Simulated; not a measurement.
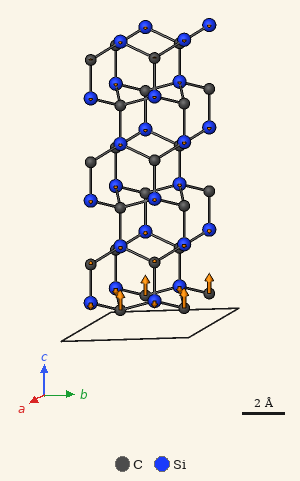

This is a relaxation of a slab of composition SiC (cut from the P6_3mc phase). The starting structure is drawn; orange arrows show the displacements, magnified 5 times.

Style: ball-and-stick. Shown: the 2 × 2 repeat of the cell, outlined in the plane, without the vacuum, slightly off an axis.

Case: (0 0 1) slab, atoms relaxed. The slab is the (0 0 1) face of SiC.

All numbers below come from DFT r2SCAN, scalar-relativistic, plane waves, PAW.

Input
```yaml
crystal:
  lattice:
    - [3.0751950084, 0.0, 0.0]
    - [-1.5375975042, 2.6631969989, 0.0]
    - [0.0, 0.0, 28.2474285646]
  atoms:
    - { symbol: C, position: [0.3333333333, 0.6666666667, 0.2655108936] }
    - { symbol: Si, position: [0.6666666667, 0.3333333333, 0.287708009] }
    - { symbol: C, position: [0.6666666667, 0.3333333333, 0.3548671131] }
    - { symbol: Si, position: [0.3333333333, 0.6666666667, 0.3770642284] }
    - { symbol: C, position: [0.3333333333, 0.6666666667, 0.4442233326] }
    - { symbol: Si, position: [0.6666666667, 0.3333333333, 0.4664204479] }
    - { symbol: C, position: [0.6666666667, 0.3333333333, 0.5335795521] }
    - { symbol: Si, position: [0.3333333333, 0.6666666667, 0.5557766674] }
    - { symbol: C, position: [0.3333333333, 0.6666666667, 0.6229357716] }
    - { symbol: Si, position: [0.6666666667, 0.3333333333, 0.6451328869] }
    - { symbol: C, position: [0.6666666667, 0.3333333333, 0.712291991] }
    - { symbol: Si, position: [0.3333333333, 0.6666666667, 0.7344891064] }
basis:
  ecutwfc: 500
kpoints:
  mp_grid: { grid: [9, 9, 1] }
hamiltonian:
  xc: r2scan
scf:
  occupations: { method: gaussian, width: 0.05 }
output:
  forces: true
  eigenvalues: true
  write_density: true
  write_potential: true
  elf: true
  volumetric_format: npy
relax:
  adjacent_minimum: "off"
  f_tol: 0.02
  max_steps: 60
efield:
  axis: 3
  dipole_correction: true
  ramp_width: 0.04
```

Launched with:
```bash
dft run input.yaml --threads 1 --pin off --max-ram 2560MiB --backend cpu --events-out ev --progress --plain --runs-dir out
```

Which element moves most?

Carbon: up to 0.21 Å, against 0.08 Å for silicon.

What happened in the run?

The largest move relative to the structure's centre is that of C1, 0.21 Å along the normal (+c). By element the largest moves are C 0.21 Å, Si 0.08 Å. The lattice vectors keep their values. Some distances before and after: Si2–C3 1.897 → 2.011 Å, C1–Si2 1.883 → 1.808 Å, Si10–C11 1.897 → 1.943 Å, Si6–C7 1.897 → 1.925 Å. Bond angles that change, for instance: C1–Si2–C3 109.5° → 101.0°, Si2–C1–Si2 109.5° → 116.5°, C1–Si2–C1 109.5° → 116.5°. The energy falls by 0.407 eV per cell of the calculation in 5 geometry steps. The largest force component goes from 2.9 to 0.0041 eV/Å. The run may lie on a higher electronic state than the lowest, so the end point isn't shown to be the ground-state structure. Cost: 3.8 min on 1 thread of Arm Neoverse V1, on a shared host, peak memory 0.92 GiB.
